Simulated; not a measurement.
# GeSe$_{2}$: single-point calculation

The run: single-point calculation of GeSe$_{2}$ (6 atoms in the cell). Method and program: DFT, PBE, plane waves, norm-conserving potentials, spin-orbit coupling.

The structure derives from an entry of the Crystallography Open Database.

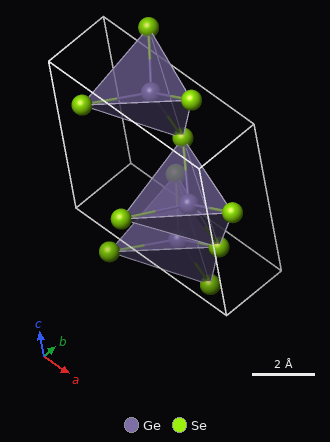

Fig. 1: The input geometry (polyhedral view of the reduced cell, seen slightly off an axis; polyhedra are completed across the faces of the cell).

What the run reported:

```json
{"quantity": "outcome", "value": "refused by the program"}
{"quantity": "space group (tolerance 0.01 Å)", "value": "I-42d (122)"}
{"quantity": "hardware", "value": "4 threads of Arm Neoverse V2, 24 GiB of memory available, shared host"}
```

What went wrong:

A setting was made wrong on purpose: spin-orbit coupling on scalar files (`magnetization` and `hamiltonian.pseudopotentials`). The program refused the input: “2 input errors — fix all and re-run 1. inconsistent input (magnetization.spin_orbit, magnetization.noncollinear): true requires noncollinear: true — spin–orbit coupling acts on 2-spinor wavefunctions; set both flags 2 …”

Input file:
```yaml
crystal:
  lattice:
    - [-3.0349760914, 3.0349760914, 4.8247191893]
    - [3.0349760914, -3.0349760914, 4.8247191893]
    - [3.0349760914, 3.0349760914, -4.8247191893]
  atoms:
    - { symbol: Ge, position: [0.5, 0.5, 0.0] }
    - { symbol: Ge, position: [0.25, 0.75, 0.5] }
    - { symbol: Se, position: [0.3750525613, 0.858577994, -0.0164116695] }
    - { symbol: Se, position: [0.141422006, 0.1250103365, 0.5164745673] }
    - { symbol: Se, position: [0.8749896635, 0.3914642308, 1.0164116695] }
    - { symbol: Se, position: [0.6085357692, 0.6249474387, 0.4835254327] }
basis:
  ecutwfc: 420
  ecutrho_ratio: 4
kpoints:
  mp_grid: { grid: [8, 8, 8] }
hamiltonian:
  xc: pbe
  pseudopotentials: { kind: nc }
scf:
  occupations: { method: gaussian, width: 0.05 }
  max_iter: 100
output:
  forces: true
  stress: true
magnetization:
  spin_polarized: true
  spin_orbit: true
```

Launch command:
```bash
dft run input.yaml --threads 4 --pin off --max-ram 7168MiB --backend cpu --events-out ev --progress --plain --runs-dir out
```

Log:
```
Error: 2 input errors — fix all and re-run
  1. inconsistent input (magnetization.spin_orbit, magnetization.noncollinear): true requires noncollinear: true — spin–orbit coupling acts on 2-spinor wavefunctions; set both flags
  2. inconsistent input (magnetization.spin_orbit, hamiltonian.pseudopotentials.kind): true requires a fully-relativistic hamiltonian.pseudopotentials.kind (nc_fr or paw_fr), or kind: all_electron without datasets and paw, which then solves Dirac's equation on LAPW. paw_fr resolves this project's PAW files (source: dft) by j as it reads them
```

The run behind this (6 atoms in its input) lasted 0.02 s of wall time on 4 threads of Arm Neoverse V2. The machine was shared with other jobs. The program was a development build.
